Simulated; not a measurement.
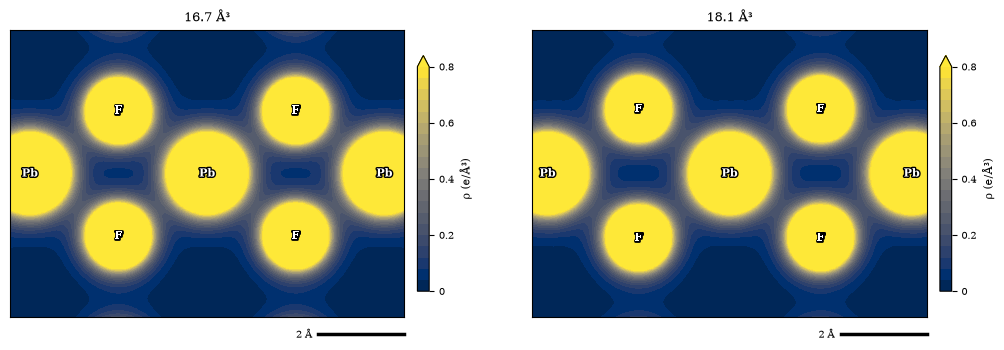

PbF2. The valence charge density (pseudo) of cells scaled evenly to different volumes (given per atom above each panel), on the (11̄0) plane of each (indices in the axes of the cell below), at one length scale and on one colour scale.

All numbers below come from Kohn-Sham DFT of a periodic cell, LDA, built-in PAW.

The density is the valence pseudo-density of a PAW calculation; it isn't the true density close to the nuclei.

The largest cell:

```cif
data_structure
_symmetry_space_group_name_H-M 'P 1'
_symmetry_Int_Tables_number 1
_cell_length_a 4.2464
_cell_length_b 4.2464
_cell_length_c 4.2464
_cell_angle_alpha 60.000
_cell_angle_beta 60.000
_cell_angle_gamma 60.000
_cell_volume 54.14
loop_
_atom_site_label
_atom_site_type_symbol
_atom_site_fract_x
_atom_site_fract_y
_atom_site_fract_z
_atom_site_occupancy
Pb1 Pb 0.00000 0.00000 0.00000 1
F1 F 0.75000 0.75000 0.75000 1
F2 F 0.25000 0.25000 0.25000 1
```

| volume (Å³/atom) | Pb–F contact in the plane (Å) | ρ at its midpoint (e/Å³) | pressure (GPa) | gap on the mesh (eV) | 
| --- | --- | --- | --- | --- |
| 16.66 | 2.532 | 0.277 | −1.6 | 4.25 | 
| 17.01 | 2.549 | ? | ? | ? | 
| 18.05 | 2.600 | 0.240 | −6.8 | 4.26 | 

**Estimate the missing row, and compare with the calculation.**

Over the known rows ln ρ falls by 2.11 per Å of Pb–F distance (the line through the two), which gives 0.267 e/Å³ at 2.549 Å; the calculation gives 0.267 e/Å³. For the pressure, a straight line in volume between the neighbouring rows gives −2.9 GPa; the calculation gives −3.1. For the gap on the mesh, a straight line in volume between the neighbouring rows gives 4.25 eV; the calculation gives 4.26.

Cost: 3 timed runs behind this (LDA single point; inputs of 3 atoms) took 0.73 to 0.98 s of wall time each, on 2 threads of Intel Xeon 6975P-C (Granite Rapids). Launch command: `dft run input.yaml --threads 2 --pin off --max-ram 5632MiB --backend cpu --events-out ev --progress --plain --runs-dir out`. The hosts were shared, so the times are rough. The program was a development build.
